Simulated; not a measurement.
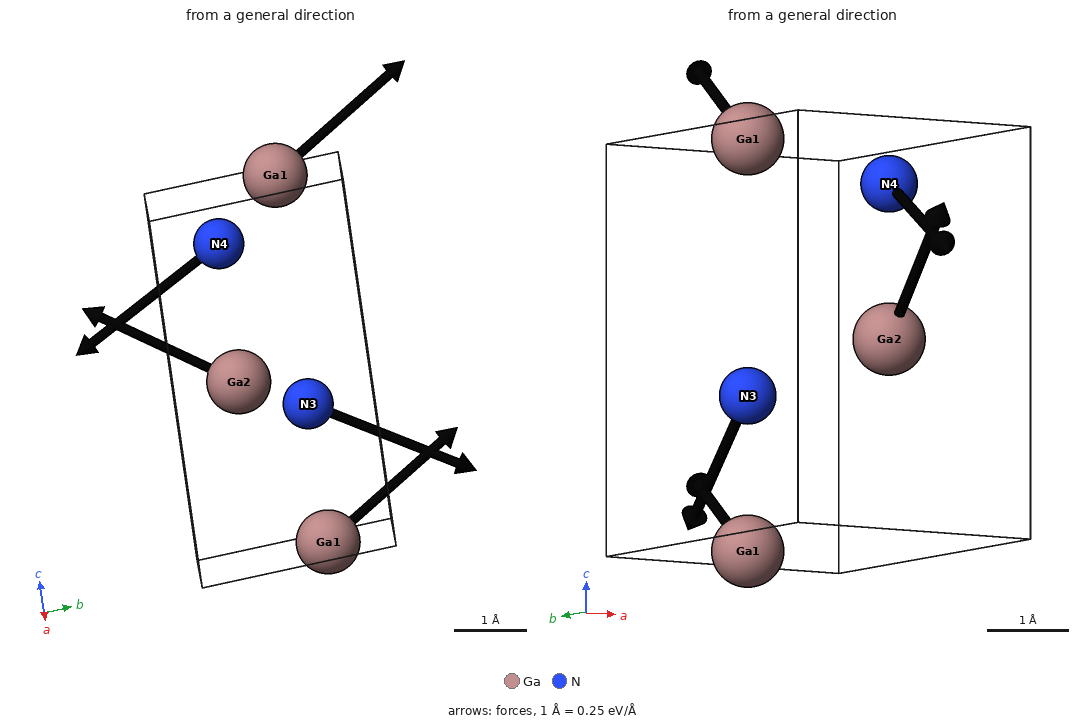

View from two general directions, drawn as a spheres-only model. The edges of the simulation cell are marked. The arrows are the computed forces on the atoms.

System: GaN. Method used: DFT PBE, scalar-relativistic, plane waves, PAW. It ran with an energy cutoff of 420 eV, a 12×12×6 sampling of the Brillouin zone, Gaussian smearing of 0.05 eV, no spin polarisation.

Would an optimiser stop at this geometry?

No. The atoms still feel forces of up to about 0.56 eV/Å, far above a usual threshold of 0.01 to 0.03 eV/Å.

How do the mean forces compare between the elements?

Mean magnitudes: about Ga 0.5 eV/Å, N 0.56 eV/Å.

The structure was taken from a structure as deposited in the Crystallography Open Database. The cell was then strained or its atoms displaced on purpose. A calculation with the program used it as input.

Time and hardware: the PBE single point behind this (4 atoms in its input) took 6.8 s of wall time on one thread of Intel Xeon 6975P-C (Granite Rapids), with a peak memory of 0.5 GiB. The host was shared, so the time is rough. The program was a development build.
